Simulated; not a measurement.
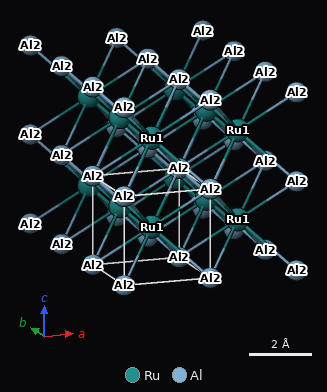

Solid AlRu (set up in Pm-3m), before the relaxation. The picture is a ball-and-stick view of the cell of the calculation, repeated 2 × 3 × 2 with one cell outlined, seen slightly off an axis.

The run lets cell and atoms move.

The calculation used an electronic-structure code, Kohn-Sham DFT of a periodic cell, PBE0, built-in PAW.

Input
```yaml
crystal:
  lattice:
    - [2.9916, 0.0, 0.0]
    - [0.0, 2.9916, 0.0]
    - [0.0, 0.0, 2.9916]
  atoms:
    - { symbol: Ru, position: [0.5, 0.5, 0.5] }
    - { symbol: Al, position: [0.0, 0.0, 0.0] }
hamiltonian:
  xc: pbe0
  pseudopotentials: { kind: paw }
kpoints:
  mp_grid: { grid: [5, 5, 5] }
scf:
  occupations: { method: fermi_dirac, width: 0.05 }
output:
  forces: true
  stress: true
  eigenvalues: true
relax:
  f_tol: 0.01
  max_steps: 40
  cell: { stress_tol: 0.05 }
```

**Predict the outcome.**

After 2 accepted moves (3 points after the start) the energy has fallen by 3.4 meV per cell of the calculation. All forces vanish by symmetry, so only the cell relaxes. The pressure goes from −2.95 to −0.02 GPa. The SCF was repeated once at an unchanged geometry on a basis and grid sized afresh for the cell, which shifted the energy by 0.1 meV per cell of the calculation at most. The atoms keep their places relative to the cell (all moves are under 0.005 Å). Cell: a = b = c 2.992 → 2.978 Å (−0.5 %). Volume −1.3 %. Near-neighbour distances that change, for instance: Ru1–Al2 2.591 → 2.579 Å. The space group stays Pm-3m (No. 221). The run took 39 s on 1 × NVIDIA H100 80GB HBM3 with 2 threads of AMD EPYC 7R13 Processor (Zen 3), with other jobs on the host, peak memory 1.6 GiB.

Limits of the set-up: the k-point mesh may be coarse for a cell with partly filled bands.
